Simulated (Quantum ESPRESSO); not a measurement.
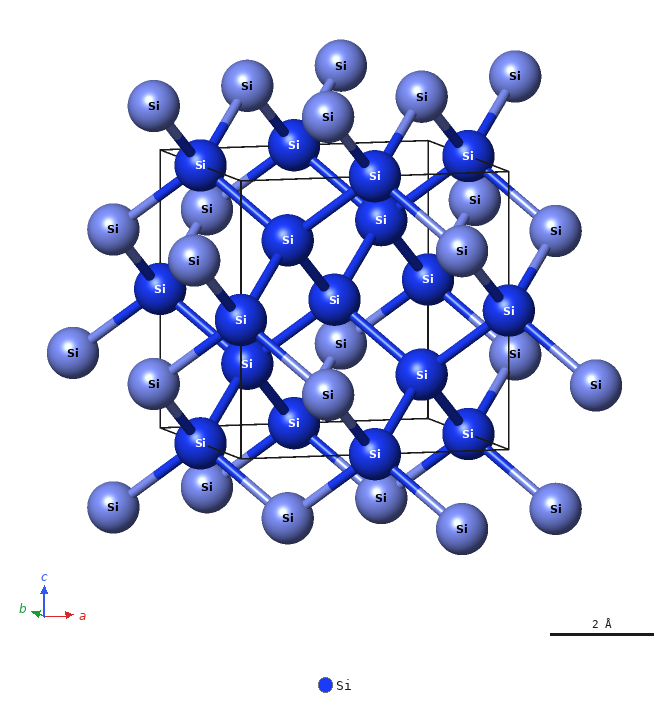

The structure as given in the input (ball-and-stick view of the cell 4 times as large as that of the calculation, set on its symmetry axes, seen slightly off an axis; neighbours outside the cell are drawn fainter). Near neighbours in the crystal (not all of them lie inside the picture): Si has 4 Si at 2.36 Å.

## Electronic-structure run, with input and output: Si

- system: Si (2 atoms in the cell)
- method: Kohn-Sham DFT of a periodic cell, PBEsol, GBRV 1.5 PBEsol, no spin polarisation (Quantum ESPRESSO 7.5)

The structure derives from a Materials Project entry.

The program's output
```
This program is part of the open-source Quantum ESPRESSO suite
     for quantum simulation of materials; please cite
         "P. Giannozzi et al., J. Phys.:Condens. Matter 21 395502 (2009);
         "P. Giannozzi et al., J. Phys.:Condens. Matter 29 465901 (2017);
         "P. Giannozzi et al., J. Chem. Phys. 152 154105 (2020);
          URL
     in publications or presentations arising from this work. More details at

     Message from routine setup:
     using ibrav=0 with symmetry is DISCOURAGED, use correct ibrav instead

     G-vector sticks info
     --------------------
     sticks:   dense  smooth     PW     G-vecs:    dense   smooth      PW
     Sum        1303     649    199                31283    11017    1917

     Using Slab Decomposition

     bravais-lattice index     =            0
     lattice parameter (alat)  =       7.2741  a.u.
     unit-cell volume          =     272.1571 (a.u.)^3
     number of atoms/cell      =            2
     number of atomic types    =            1
     number of electrons       =         8.00
     number of Kohn-Sham states=            9
     kinetic-energy cutoff     =      45.0000  Ry
     charge density cutoff     =     360.0000  Ry
     scf convergence threshold =      4.0E-10
     mixing beta               =       0.5000
     number of iterations used =            8  plain     mixing
     Exchange-correlation= SLA  PW   PSX  PSC
                           (   1   4  10   8   0   0   0)

     celldm(1)=   7.274083  celldm(2)=   0.000000  celldm(3)=   0.000000
     celldm(4)=   0.000000  celldm(5)=   0.000000  celldm(6)=   0.000000

     crystal axes: (cart. coord. in units of alat)
               a(1) = (   0.000000   0.707107   0.707107 )
               a(2) = (   0.707107   0.000000   0.707107 )
               a(3) = (   0.707107   0.707107   0.000000 )

     reciprocal axes: (cart. coord. in units 2 pi/alat)
               b(1) = ( -0.707107  0.707107  0.707107 )
               b(2) = (  0.707107 -0.707107  0.707107 )
               b(3) = (  0.707107  0.707107 -0.707107 )

     PseudoPot. # 1 for Si read from file:
     si_pbesol_v1.uspp.F.UPF
     Pseudo is Ultrasoft + core correction, Zval =  4.0
     Generated by new atomic code, or converted to UPF format
     Using radial grid of  899 points,  6 beta functions with:
                l(1) =   0
                l(2) =   0
                l(3) =   1
                l(4) =   1
                l(5) =   2
                l(6) =   2
     Q(r) pseudized with  8 coefficients,  rinner =    0.900   0.900   0.900
                                                       0.900   0.900

     atomic species   valence    mass     pseudopotential
     Si                4.00    28.08500     Si( 1.00)

     48 Sym. Ops., with inversion, found (24 have fractional translation)

   Cartesian axes

     site n.     atom                  positions (alat units)
         1        Si     tau(   1) = (   0.7071068   0.7071068   0.7071068  )
         2        Si     tau(   2) = (   1.0606602   1.0606602   1.0606602  )

     number of k points=    29  Fermi-Dirac smearing, width (Ry)=  0.0037
                       cart. coord. in units 2pi/alat
        k(    1) = (   0.0000000   0.0000000   0.0000000), wk =   0.0039062
        k(    2) = (   0.0883883   0.0883883  -0.0883883), wk =   0.0312500
        k(    3) = (   0.1767767   0.1767767  -0.1767767), wk =   0.0312500
        k(    4) = (   0.2651650   0.2651650  -0.2651650), wk =   0.0312500
        k(    5) = (  -0.3535534  -0.3535534   0.3535534), wk =   0.0156250
        k(    6) = (   0.1767767   0.0000000   0.0000000), wk =   0.0234375
        k(    7) = (   0.2651650   0.0883883  -0.0883883), wk =   0.0937500
        k(    8) = (   0.3535534   0.1767767  -0.1767767), wk =   0.0937500
        k(    9) = (  -0.2651650  -0.4419417   0.4419417), wk =   0.0937500
        k(   10) = (  -0.1767767  -0.3535534   0.3535534), wk =   0.0937500
        k(   11) = (  -0.0883883  -0.2651650   0.2651650), wk =   0.0937500
        k(   12) = (   0.0000000  -0.1767767   0.1767767), wk =   0.0468750
        k(   13) = (   0.3535534   0.0000000   0.0000000), wk =   0.0234375
        k(   14) = (   0.4419417   0.0883883  -0.0883883), wk =   0.0937500
        k(   15) = (  -0.1767767  -0.5303301   0.5303301), wk =   0.0937500
        k(   16) = (  -0.0883883  -0.4419417   0.4419417), wk =   0.0937500
        k(   17) = (   0.0000000  -0.3535534   0.3535534), wk =   0.0468750
        k(   18) = (   0.5303301   0.0000000   0.0000000), wk =   0.0234375
        k(   19) = (  -0.0883883  -0.6187184   0.6187184), wk =   0.0937500
        k(   20) = (   0.0000000  -0.5303301   0.5303301), wk =   0.0468750
        k(   21) = (  -0.7071068   0.0000000   0.0000000), wk =   0.0117188
        k(   22) = (   0.3535534   0.1767767   0.0000000), wk =   0.0937500
        k(   23) = (  -0.2651650  -0.4419417   0.6187184), wk =   0.1875000
        k(   24) = (  -0.1767767  -0.3535534   0.5303301), wk =   0.0937500
        k(   25) = (  -0.1767767  -0.5303301   0.7071068), wk =   0.0937500
        k(   26) = (  -0.0883883  -0.4419417   0.6187184), wk =   0.1875000
        k(   27) = (   0.0000000  -0.3535534   0.5303301), wk =   0.0937500
        k(   28) = (  -0.7071068   0.1767767   0.0000000), wk =   0.0468750
        k(   29) = (  -0.7071068   0.3535534   0.0000000), wk =   0.0234375

     Dense  grid:    31283 G-vectors     FFT dimensions: (  48,  48,  48)

     Smooth grid:    11017 G-vectors     FFT dimensions: (  32,  32,  32)

     Initial potential from superposition of free atoms

     starting charge       7.9987, renormalised to       8.0000
     Starting wfcs are    8 randomized atomic wfcs +    1 random wfcs

     Self-consistent Calculation

     iteration #  1     ecut=    45.00 Ry     beta= 0.50
     Davidson diagonalization with overlap
     ethr =  1.00E-02,  avg # of iterations =  5.3

     Threshold (ethr) on eigenvalues was too large:
     Diagonalizing with lowered threshold

     Davidson diagonalization with overlap
     ethr =  6.60E-04,  avg # of iterations =  1.1

     total energy              =     -19.11977546 Ry
     estimated scf accuracy    <       0.05444142 Ry

     iteration #  2     ecut=    45.00 Ry     beta= 0.50
     Davidson diagonalization with overlap
     ethr =  6.81E-04,  avg # of iterations =  1.0

     total energy              =     -19.11912787 Ry
     estimated scf accuracy    <       0.00855362 Ry

     iteration #  3     ecut=    45.00 Ry     beta= 0.50
     Davidson diagonalization with overlap
     ethr =  1.07E-04,  avg # of iterations =  1.9

     total energy              =     -19.11959577 Ry
     estimated scf accuracy    <       0.00014852 Ry

     iteration #  4     ecut=    45.00 Ry     beta= 0.50
     Davidson diagonalization with overlap
     ethr =  1.86E-06,  avg # of iterations =  5.5

     total energy              =     -19.11966380 Ry
     estimated scf accuracy    <       0.00000085 Ry

     iteration #  5     ecut=    45.00 Ry     beta= 0.50
     Davidson diagonalization with overlap
     ethr =  1.06E-08,  avg # of iterations =  4.0

     total energy              =     -19.11966647 Ry
     estimated scf accuracy    <       0.00000006 Ry

     iteration #  6     ecut=    45.00 Ry     beta= 0.50
     Davidson diagonalization with overlap
     ethr =  7.35E-10,  avg # of iterations =  1.8

     End of self-consistent calculation

          k = 0.0000 0.0000 0.0000 (  1411 PWs)   bands (ev):

    -5.8646   6.0742   6.0742   6.0742   8.5916   8.5916   8.5916   9.3009
    13.7577

          k = 0.0884 0.0884-0.0884 (  1399 PWs)   bands (ev):

    -5.6611   4.4632   5.7837   5.7837   8.4985   9.0164   9.0164  10.6690
    13.2693

          k = 0.1768 0.1768-0.1768 (  1378 PWs)   bands (ev):

    -5.0670   2.1352   5.3131   5.3131   8.0095   9.5306   9.5306  12.8548
    13.2134

          k = 0.2652 0.2652-0.2652 (  1392 PWs)   bands (ev):

    -4.1744   0.1177   4.9873   4.9873   7.6420   9.4708   9.4708  13.7516
    14.5926

          k =-0.3536-0.3536 0.3536 (  1380 PWs)   bands (ev):

    -3.5349  -0.9056   4.8760   4.8760   7.5134   9.3581   9.3581  13.5855
    17.2271

          k = 0.1768 0.0000 0.0000 (  1399 PWs)   bands (ev):

    -5.5925   4.7285   5.2629   5.2629   8.0202   9.7329   9.7329  10.3519
    12.5095

          k = 0.2652 0.0884-0.0884 (  1382 PWs)   bands (ev):

    -5.1251   2.8398   4.7513   4.8211   8.1515   9.7098  10.4930  10.7372
    13.4736

          k = 0.3536 0.1768-0.1768 (  1397 PWs)   bands (ev):

    -4.3117   0.7816   4.2267   4.4845   8.2402   9.6450  10.4849  11.4489
    15.2590

          k =-0.2652-0.4419 0.4419 (  1393 PWs)   bands (ev):

    -3.4495  -0.6819   3.7807   4.5105   8.1832   9.5130  10.1187  13.3330
    14.9016

          k =-0.1768-0.3536 0.3536 (  1395 PWs)   bands (ev):

    -3.6947  -0.3107   3.5984   4.8082   8.3500   9.6205   9.8864  13.8466
    14.1053

          k =-0.0884-0.2652 0.2652 (  1382 PWs)   bands (ev):

    -4.6175   1.4403   3.7483   5.3007   8.7119   9.6983   9.8597  12.2558
    12.4872

          k = 0.0000-0.1768 0.1768 (  1376 PWs)   bands (ev):

    -5.3258   3.3800   4.4317   5.7824   9.0450   9.1495   9.3658  11.5157
    12.3599

          k = 0.3536 0.0000 0.0000 (  1387 PWs)   bands (ev):

    -4.7858   2.5511   4.1797   4.1797   7.1202   9.1079  11.7749  11.7749
    14.0113

          k = 0.4419 0.0884-0.0884 (  1387 PWs)   bands (ev):

    -4.0776   1.1324   3.3893   3.8622   7.3399   8.8738  11.9953  12.2822
    16.1236

          k =-0.1768-0.5303 0.5303 (  1383 PWs)   bands (ev):

    -3.1523  -0.3079   2.5202   3.8662   7.5026  10.4330  11.7315  11.9319
    16.1417

          k =-0.0884-0.4419 0.4419 (  1388 PWs)   bands (ev):

    -2.9470  -0.5671   2.0596   4.1855   7.8280  11.4447  11.4928  12.9375
    13.9702

          k = 0.0000-0.3536 0.3536 (  1388 PWs)   bands (ev):

    -3.8255   0.5933   2.2987   4.7452   8.4401  10.8059  11.1207  12.1005
    12.4606

          k = 0.5303 0.0000 0.0000 (  1379 PWs)   bands (ev):

    -3.4771   0.3322   3.4641   3.4641   6.5964   7.5132  14.0382  14.0382
    16.6409

          k =-0.0884-0.6187 0.6187 (  1378 PWs)   bands (ev):

    -2.5818  -0.7485   2.6223   3.3883   6.8729   7.9523  14.2629  14.3302
    16.7167

          k = 0.0000-0.5303 0.5303 (  1392 PWs)   bands (ev):

    -2.1409  -1.1453   1.7477   3.6462   7.1824  10.1155  13.4671  13.9909
    14.1854

          k =-0.7071 0.0000 0.0000 (  1362 PWs)   bands (ev):

    -1.7324  -1.7324   3.2188   3.2188   6.6859   6.6859  16.0673  16.0673
    16.9872

          k = 0.3536 0.1768 0.0000 (  1385 PWs)   bands (ev):

    -4.5388   1.7804   3.3439   4.6410   8.4497   9.8913  10.1878  11.5131
    13.7820

          k =-0.2652-0.4419 0.6187 (  1388 PWs)   bands (ev):

    -3.6518   0.2306   2.7347   4.1368   8.8722   9.5506  11.0032  11.9421
    15.0049

          k =-0.1768-0.3536 0.5303 (  1382 PWs)   bands (ev):

    -2.9984  -0.7156   2.6062   3.9064   9.0620   9.1237  11.9157  13.0980
    13.3693

          k =-0.1768-0.5303 0.7071 (  1387 PWs)   bands (ev):

    -3.2783   0.1147   2.6948   3.3027   7.9403   8.6270  11.7502  13.9869
    16.1633

          k =-0.0884-0.4419 0.6187 (  1390 PWs)   bands (ev):

    -2.4037  -0.8509   1.9909   3.0999   8.3767  10.2672  11.2699  13.4188
    14.3960

          k = 0.0000-0.3536 0.5303 (  1389 PWs)   bands (ev):

    -2.7535  -0.4891   1.8226   3.4774   8.8583  10.5393  11.1986  13.0111
    13.8619

          k =-0.7071 0.1768 0.0000 (  1390 PWs)   bands (ev):

    -1.6534  -1.6534   2.6415   2.6415   7.9571   7.9571  13.8286  13.8286
    16.5585

          k =-0.7071 0.3536 0.0000 (  1384 PWs)   bands (ev):

    -1.5661  -1.5661   2.1992   2.1992  10.2550  10.2550  10.9949  10.9949
    16.5611

     the Fermi energy is     6.3143 ev

!    total energy              =     -19.11966648 Ry
     estimated scf accuracy    <          3.2E-10 Ry
     smearing contrib. (-TS)   =      -0.00000466 Ry
     internal energy E=F+TS    =     -19.11966182 Ry

     The total energy is F=E-TS. E is the sum of the following terms:
     one-electron contribution =       5.05432689 Ry
     hartree contribution      =       1.10155284 Ry
     xc contribution           =      -8.51888253 Ry
     ewald contribution        =     -16.75665902 Ry

     convergence has been achieved in   6 iterations

     Forces acting on atoms (cartesian axes, Ry/au):

     atom    1 type  1   force =    -0.00000000   -0.00000000   -0.00000000
     atom    2 type  1   force =     0.00000000    0.00000000    0.00000000

     Total force =     0.000000     Total SCF correction =     0.000000

     Computing stress (Cartesian axis) and pressure

          total   stress  (Ry/bohr**3)                   (kbar)     P=       -5.80
  -0.00003943   0.00000000   0.00000000           -5.80        0.00        0.00
   0.00000000  -0.00003943   0.00000000            0.00       -5.80        0.00
   0.00000000   0.00000000  -0.00003943            0.00        0.00       -5.80

=------------------------------------------------------------------------------=
   JOB DONE.
=------------------------------------------------------------------------------=
```

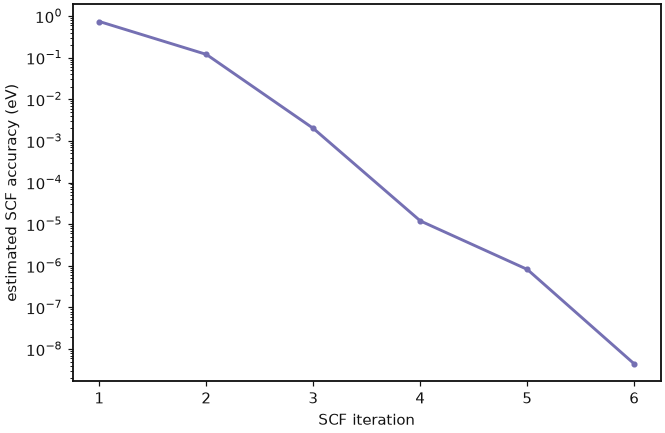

Convergence of the self-consistent field: estimated SCF accuracy against the iteration. The field takes 6 iterations in all.

The run was set up as follows.

The input
```
&CONTROL
  calculation = 'scf'
  prefix = 'pwscf'
  outdir = './tmp'
  pseudo_dir = './pseudo'
  tprnfor = .true.
  tstress = .true.
  disk_io = 'low'
/
&SYSTEM
  ibrav = 0
  A = 3.84927886
  nat = 2
  ntyp = 1
  ecutwfc = 45
  ecutrho = 360
  nbnd = 9
  occupations = 'smearing'
  smearing = 'fd'
  degauss = 0.00367493
/
&ELECTRONS
  conv_thr = 4d-10
  electron_maxstep = 120
  mixing_beta = 0.5
/
ATOMIC_SPECIES
Si    28.0850 si_pbesol_v1.uspp.F.UPF
CELL_PARAMETERS alat
   0.0000000000    0.7071067817    0.7071067817
   0.7071067817    0.0000000000    0.7071067817
   0.7071067817    0.7071067817    0.0000000000
ATOMIC_POSITIONS alat
Si     0.7071067817    0.7071067817    0.7071067817
Si     1.0606601725    1.0606601725    1.0606601725
K_POINTS automatic
8 8 8 0 0 0
```

File bands.in
```
&CONTROL
  calculation = 'bands'
  prefix = 'pwscf'
  outdir = './tmp'
  pseudo_dir = './pseudo'
  disk_io = 'low'
  verbosity = 'high'
/
&SYSTEM
  ibrav = 0
  A = 3.84927886
  nat = 2
  ntyp = 1
  ecutwfc = 45
  ecutrho = 360
  nbnd = 9
  occupations = 'smearing'
  smearing = 'fd'
  degauss = 0.00367493
/
&ELECTRONS
  conv_thr = 1d-08
  electron_maxstep = 120
  mixing_beta = 0.5
  diago_full_acc = .true.
/
ATOMIC_SPECIES
Si    28.0850 si_pbesol_v1.uspp.F.UPF
CELL_PARAMETERS alat
   0.0000000000    0.7071067817    0.7071067817
   0.7071067817    0.0000000000    0.7071067817
   0.7071067817    0.7071067817    0.0000000000
ATOMIC_POSITIONS alat
Si     0.7071067817    0.7071067817    0.7071067817
Si     1.0606601725    1.0606601725    1.0606601725
K_POINTS crystal
60
 0.0000000000  0.0000000000  0.0000000000 1
 0.0625000000  0.0000000000  0.0625000000 1
 0.1250000000  0.0000000000  0.1250000000 1
 0.1875000000  0.0000000000  0.1875000000 1
 0.2500000000  0.0000000000  0.2500000000 1
 0.3125000000  0.0000000000  0.3125000000 1
 0.3750000000  0.0000000000  0.3750000000 1
 0.4375000000  0.0000000000  0.4375000000 1
 0.5000000000  0.0000000000  0.5000000000 1
 0.5000000000  0.0625000000  0.5625000000 1
 0.5000000000  0.1250000000  0.6250000000 1
 0.5000000000  0.1875000000  0.6875000000 1
 0.5000000000  0.2500000000  0.7500000000 1
 0.4375000000  0.3125000000  0.7500000000 1
 0.3750000000  0.3750000000  0.7500000000 1
 0.3375000000  0.3375000000  0.6750000000 1
 0.3000000000  0.3000000000  0.6000000000 1
 0.2625000000  0.2625000000  0.5250000000 1
 0.2250000000  0.2250000000  0.4500000000 1
 0.1875000000  0.1875000000  0.3750000000 1
 0.1500000000  0.1500000000  0.3000000000 1
 0.1125000000  0.1125000000  0.2250000000 1
 0.0750000000  0.0750000000  0.1500000000 1
 0.0375000000  0.0375000000  0.0750000000 1
 0.0000000000  0.0000000000  0.0000000000 1
 0.0625000000  0.0625000000  0.0625000000 1
 0.1250000000  0.1250000000  0.1250000000 1
 0.1875000000  0.1875000000  0.1875000000 1
 0.2500000000  0.2500000000  0.2500000000 1
 0.3125000000  0.3125000000  0.3125000000 1
 0.3750000000  0.3750000000  0.3750000000 1
 0.4375000000  0.4375000000  0.4375000000 1
 0.5000000000  0.5000000000  0.5000000000 1
 0.5250000000  0.4500000000  0.5250000000 1
 0.5500000000  0.4000000000  0.5500000000 1
 0.5750000000  0.3500000000  0.5750000000 1
 0.6000000000  0.3000000000  0.6000000000 1
 0.6250000000  0.2500000000  0.6250000000 1
 0.5833333333  0.2500000000  0.6666666667 1
 0.5416666667  0.2500000000  0.7083333333 1
 0.5000000000  0.2500000000  0.7500000000 1
 0.5000000000  0.2857142857  0.7142857143 1
 0.5000000000  0.3214285714  0.6785714286 1
 0.5000000000  0.3571428571  0.6428571429 1
 0.5000000000  0.3928571429  0.6071428571 1
 0.5000000000  0.4285714286  0.5714285714 1
 0.5000000000  0.4642857143  0.5357142857 1
 0.5000000000  0.5000000000  0.5000000000 1
 0.4821428571  0.4821428571  0.5357142857 1
 0.4642857143  0.4642857143  0.5714285714 1
 0.4464285714  0.4464285714  0.6071428571 1
 0.4285714286  0.4285714286  0.6428571429 1
 0.4107142857  0.4107142857  0.6785714286 1
 0.3928571429  0.3928571429  0.7142857143 1
 0.3750000000  0.3750000000  0.7500000000 1
 0.6250000000  0.2500000000  0.6250000000 1
 0.5937500000  0.1875000000  0.5937500000 1
 0.5625000000  0.1250000000  0.5625000000 1
 0.5312500000  0.0625000000  0.5312500000 1
 0.5000000000  0.0000000000  0.5000000000 1
```

Command:
```bash
OMP_NUM_THREADS=1 pw.x -in pw.in > pw.out
OMP_NUM_THREADS=1 pw.x -in bands.in > bands.out
```

Summary

- outcome: converged
- space group (tolerance 0.01 Å): Fd-3m (227)
- electrons treated: 8
- free energy: −260.1363 eV
- Fermi energy: 6.314 eV
- gap on the k-point mesh: 0.52 eV
- gap on the band path: 0.48 eV
- pressure: −0.58 GPa
- largest force (length of the vector): under 0.001 eV/Å
- hardware: 1 thread of Intel Xeon @ 2.70GHz, 189 GiB of memory available, shared host
- wall time: 17 s
- peak memory: 0.15 GiB
